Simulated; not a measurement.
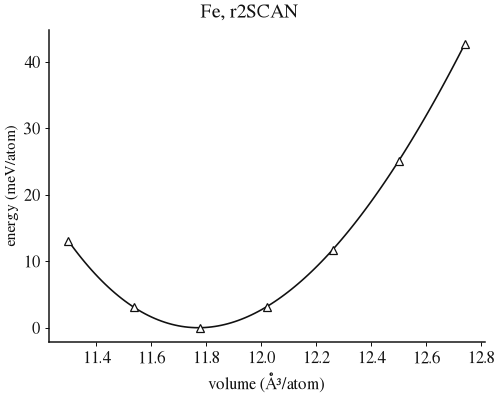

Figure. Energy against volume for Fe, space group Im-3m (No. 229).

A third-order Birch–Murnaghan fit gives V0 = 11.77 Å³/atom, B0 = 202 GPa and B′ = 5.2. The energy is 13.06 meV/atom at volume 11.30 Å³/atom and 42.66 meV/atom at 12.74 Å³/atom; the lowest computed point is at volume 11.78 Å³/atom (−0.03 meV/atom), in a single well.

Calculation: plane-wave DFT, collinear spins; energies at scaled volumes of the given cell, shape and fractions fixed, counted from the fit's minimum, third-order Birch-Murnaghan fit. Level: r2SCAN, collinear spin.

| setting | value |
| --- | --- |
| k mesh | 13×13×13 |
| occupations | Fermi–Dirac |
| smearing width | 0.05 eV |
| potentials | built-in PAW |
| wave cutoff | 500 eV |
| density cutoff | 2000 eV |

Cell as given: a = 2.499 Å, b = 2.499 Å, c = 2.499 Å, α = 109.47°, β = 109.47°, γ = 109.47°; 1 atom.

Note: state may lie high.

Time and hardware: the r2SCAN equation of state behind this took 13 s of wall time on 2 threads of Intel Xeon 6975P-C (Granite Rapids). The host was shared, so the time is rough. The program was a development build.
